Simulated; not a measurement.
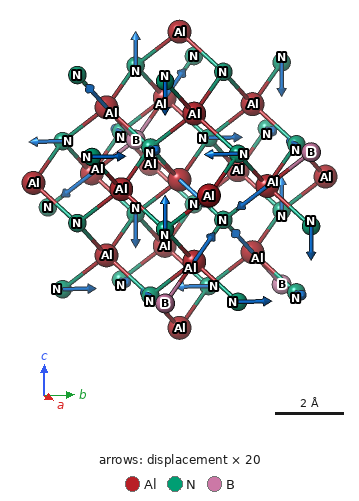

This is a relaxation of a defect cell of composition Al8BN8. The starting structure is drawn; blue arrows show the displacements, 20 times their true length.

A ball-and-stick model of the atoms within 5.0 Å of the atom that moves most (axes of the conventional cell (4 times the calculation's cell)), seen slightly off an axis. Lengths and directions refer to the drawn axes.

Case: B interstitial, charge +0, atoms relaxed at the host's cell.

The calculation used DFT PBE, scalar-relativistic, plane waves, PAW. Set-up: plane-wave cutoff 420 eV; k-point mesh 4 × 4 × 4; occupations gaussian; smearing width 0.01 eV; collinear spin; atoms relaxed in a fixed cell; force threshold 0.025 eV/Å; at most 45 steps.

What did the optimiser do to the structure, and how much energy did it gain?

Over 4 geometry steps the energy falls by 0.614 eV per cell of the calculation. Largest force component: 1.8 eV/Å at the start, 0.0036 eV/Å at the end. The largest moves, 0.068 Å, are those of Al atoms. Largest moves by element: Al 0.068 Å, N 0.052 Å. B stays in place. The lattice vectors keep their values. Among the contacts that change: Al–N 1.907 → 1.838 Å, Al–B 1.907 → 1.975 Å, Al–N 1.907 → 1.959 Å, Al–N 1.907 → 1.874 Å. Among the angles between lasting bonds that change: Al–N–Al 109.5° → 111.5°.

Limits of the set-up: the periodic images lie only 6.2 Å apart, so the values are limited by the cell's size.

Timing: the PBE relaxation behind this (17 atoms in its input) took 36 s of wall time on 4 threads of Arm Neoverse V1, with a peak memory of 0.57 GiB. Command: `dft run input.yaml --threads 4 --pin off --max-ram 8192MiB --backend cpu --events-out ev --progress --plain --runs-dir out`. The machine was shared with other jobs. The program was a development build.
